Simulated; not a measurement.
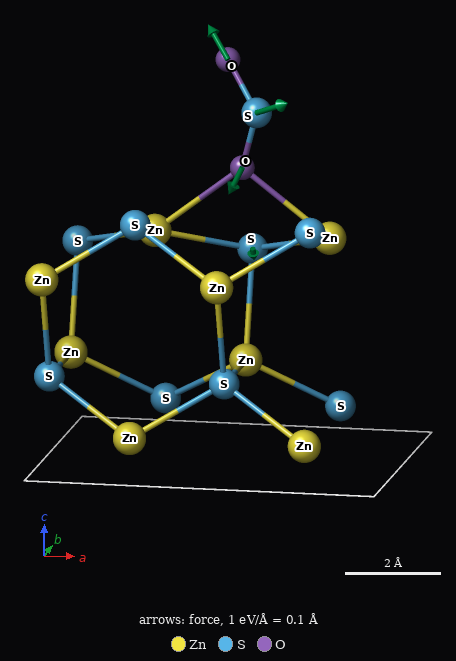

Starting geometry of a slab of composition Zn$_{8}$S$_{9}$O$_{2}$ (cut from the P6_3mc phase) with the computed forces as green arrows. A ball-and-stick model of the cell of the calculation, outlined in the plane, without the vacuum (origin shifted), seen slightly off an axis.

Case: 1 SO2 a cell, donor, over a bridge Zn-Zn site. The slab is the (1 0 0) face of ZnS with SO2 on it. 8 atoms are held fixed.

Theory: DFT PBE+D3(BJ), scalar-relativistic, plane waves, PAW.

Input file:
```yaml
crystal:
  lattice:
    - [7.5878855742, 0.0, 0.0]
    - [0.0, 6.2354893669, 0.0]
    - [0.0, 0.0, 24.6695677788]
  atoms:
    - { symbol: Zn, position: [0.5, 0.9943873708, 0.3242861842] }
    - { symbol: Zn, position: [0.0, 0.9943873708, 0.3242861842] }
    - { symbol: S, position: [0.5, 0.6206126292, 0.3242861842] }
    - { symbol: S, position: [0.0, 0.6206126292, 0.3242861842] }
    - { symbol: Zn, position: [0.75, 0.4943873708, 0.3686816496] }
    - { symbol: Zn, position: [0.25, 0.4943873708, 0.3686816496] }
    - { symbol: S, position: [0.75, 0.1206126292, 0.3686816496] }
    - { symbol: S, position: [0.25, 0.1206126292, 0.3686816496] }
    - { symbol: Zn, position: [0.75, 0.9895385211, 0.4614165839] }
    - { symbol: Zn, position: [0.25, 0.9895385211, 0.4614165839] }
    - { symbol: S, position: [0.75, 0.6119560656, 0.4605839565] }
    - { symbol: S, position: [0.25, 0.6119560656, 0.4605839565] }
    - { symbol: Zn, position: [0.0, 0.4341862157, 0.4833375646] }
    - { symbol: Zn, position: [0.5, 0.4341862157, 0.4833375646] }
    - { symbol: S, position: [0.0, 0.0927715121, 0.5073754471] }
    - { symbol: S, position: [0.5, 0.0927715121, 0.5073754471] }
    - { symbol: O, position: [0.25, 0.4341862157, 0.5422362119] }
    - { symbol: S, position: [0.2976728695, 0.3938886475, 0.5937774473] }
    - { symbol: O, position: [0.2023271305, 0.4744837839, 0.6350104356] }
basis:
  ecutwfc: 420
kpoints:
  mp_grid: { grid: [2, 3, 1] }
hamiltonian:
  xc: pbe
  dispersion: d3bj
scf:
  occupations: { method: gaussian, width: 0.05 }
output:
  forces: true
  eigenvalues: true
  write_density: true
  write_potential: true
  elf: true
  volumetric_format: npy
relax:
  adjacent_minimum: "off"
  f_tol: 0.04
  max_steps: 100
  constraints: [{ sites: [0, 1, 2, 3, 4, 5, 6, 7] }]
efield:
  axis: 3
  dipole_correction: true
  ramp_width: 0.04
```

Launched with:
```bash
dft run input.yaml --threads 4 --pin off --max-ram 12288MiB --backend cpu --events-out ev --progress --plain --runs-dir out
```

What follows when this structure is relaxed?

It isn't relaxed: the largest force vector, on S18, is 10.04 eV/Å. The final displacements have little in common with the starting forces (cosine between the two patterns −0.08). Over 51 accepted moves (57 points after the start) the energy falls by 2.676 eV per cell of the calculation. Largest force component left free by the constraints: 7.8 eV/Å at the start, 0.026 eV/Å at the end. The line search rejected the trial steps at points 13, 17, 21, 24, 47 of the run, counted from 0. 1 step only repeated the SCF at the same geometry. The forces were under the threshold at step 19 (counted from 0), but the run went on from there. The atom that moves furthest is O19 (3.48 Å within the plane). By element the largest moves are O 3.48 Å, S 2.55 Å, Zn 0.31 Å. The lattice vectors keep their values. Near-neighbour distances that change, for instance: Zn14–O17 2.390 → 4.496 Å, S12–O17 2.299 → 3.647 Å, S15–S18 3.629 → 2.703 Å, Zn13–O17 2.390 → 2.142 Å. Among the angles between lasting bonds that change: Zn9–S15–Zn13 97.9° → 105.9°, S11–Zn13–S15 122.5° → 114.9°, Zn10–S15–Zn13 97.9° → 105.0°.

Limits of the set-up: the periodic images lie only 6.2 Å apart, so the values are limited by the cell's size.

Timing: the PBE+D3(BJ) relaxation behind this (19 atoms in its input) took 13 min of wall time on 4 threads of Intel Xeon Platinum 8488C (Sapphire Rapids), with a peak memory of 2.3 GiB. The host was shared, and the program was a development build.
